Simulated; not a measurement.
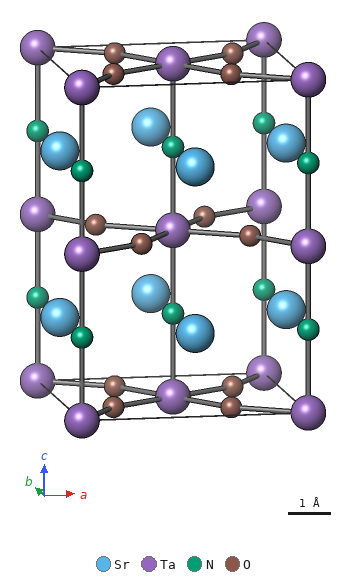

Lattice vibrations of crystalline SrTaNO2, space group I4/mcm (No. 140), at the zone centre. A ball-and-stick model of the conventional cell (2 times the calculation's cell), seen slightly off an axis. Lengths and directions refer to the drawn axes. Only the shorter bonds are drawn.

Theory: DFT PBEsol, scalar-relativistic, plane waves, PAW. Set-up: plane-wave cutoff 420 eV; k-point mesh 8 × 8 × 8; occupations gaussian; smearing width 0.05 eV; no spin polarisation.

Frequencies are those without the non-analytic (LO–TO) term.

> Which optical modes does it have, at what frequencies, and is it stable there?

The calculation's cell holds 10 atoms, so there are 27 optical modes, in 19 levels. The optical modes span 3A₂u + 5E_u + 3E_g + 2B₂g + A₁u + A₁g + B₁u + 2A₂g + B₁g. Two levels are unstable (imaginary frequency).

```json
{"level": "1", "symmetry": "A₂u", "frequency (cm⁻¹)": "205i", "activity": "infrared-active"}
{"level": "2", "symmetry": "E_u", "frequency (cm⁻¹)": "83i", "activity": "infrared-active"}
{"level": "3", "symmetry": "E_g", "frequency (cm⁻¹)": "132", "activity": "Raman-active"}
{"level": "4", "symmetry": "E_u", "frequency (cm⁻¹)": "137", "activity": "infrared-active"}
{"level": "5", "symmetry": "B₂g", "frequency (cm⁻¹)": "158", "activity": "Raman-active"}
{"level": "6", "symmetry": "E_g", "frequency (cm⁻¹)": "165", "activity": "Raman-active"}
{"level": "7", "symmetry": "A₂u", "frequency (cm⁻¹)": "182", "activity": "infrared-active"}
{"level": "8", "symmetry": "E_u", "frequency (cm⁻¹)": "209", "activity": "infrared-active"}
{"level": "9", "symmetry": "A₁u", "frequency (cm⁻¹)": "243", "activity": "silent"}
{"level": "10", "symmetry": "A₁g", "frequency (cm⁻¹)": "244", "activity": "Raman-active"}
{"level": "11", "symmetry": "E_u", "frequency (cm⁻¹)": "268", "activity": "infrared-active"}
{"level": "12", "symmetry": "B₁u", "frequency (cm⁻¹)": "322", "activity": "silent"}
{"level": "13", "symmetry": "B₂g", "frequency (cm⁻¹)": "415", "activity": "Raman-active"}
{"level": "14", "symmetry": "E_g", "frequency (cm⁻¹)": "463", "activity": "Raman-active"}
{"level": "15", "symmetry": "A₂u", "frequency (cm⁻¹)": "545", "activity": "infrared-active"}
{"level": "16", "symmetry": "E_u", "frequency (cm⁻¹)": "557", "activity": "infrared-active"}
{"level": "17", "symmetry": "A₂g", "frequency (cm⁻¹)": "567", "activity": "silent"}
{"level": "18", "symmetry": "B₁g", "frequency (cm⁻¹)": "588", "activity": "Raman-active"}
{"level": "19", "symmetry": "A₂g", "frequency (cm⁻¹)": "901", "activity": "silent"}
```

The displacement patterns (one member of each degenerate set), 6 of the levels:

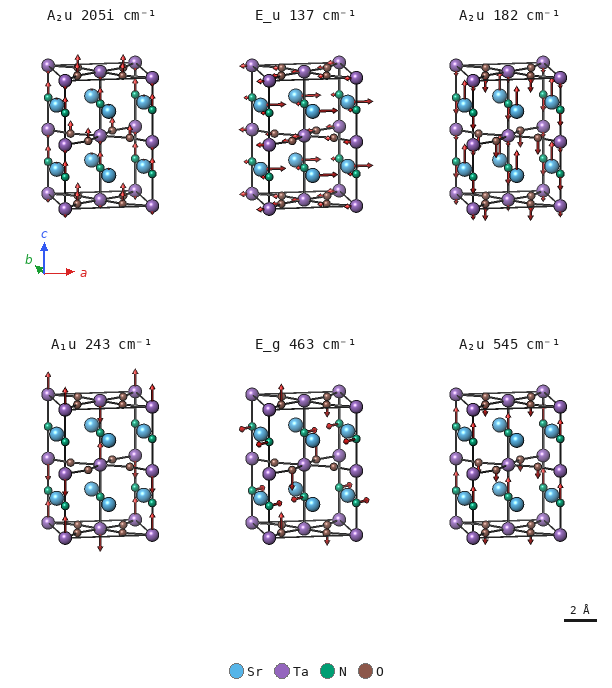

Run time: the PBEsol phonon run behind this took 5.5 min of wall time on 2 threads of Arm Neoverse V2, with a peak memory of 0.98 GiB. Launch command: `dft run input.yaml --threads 2 --pin off --max-ram 5120MiB --backend cpu --events-out ev --progress --plain --runs-dir out`. The host was shared, so the time is rough. The program was a development build.
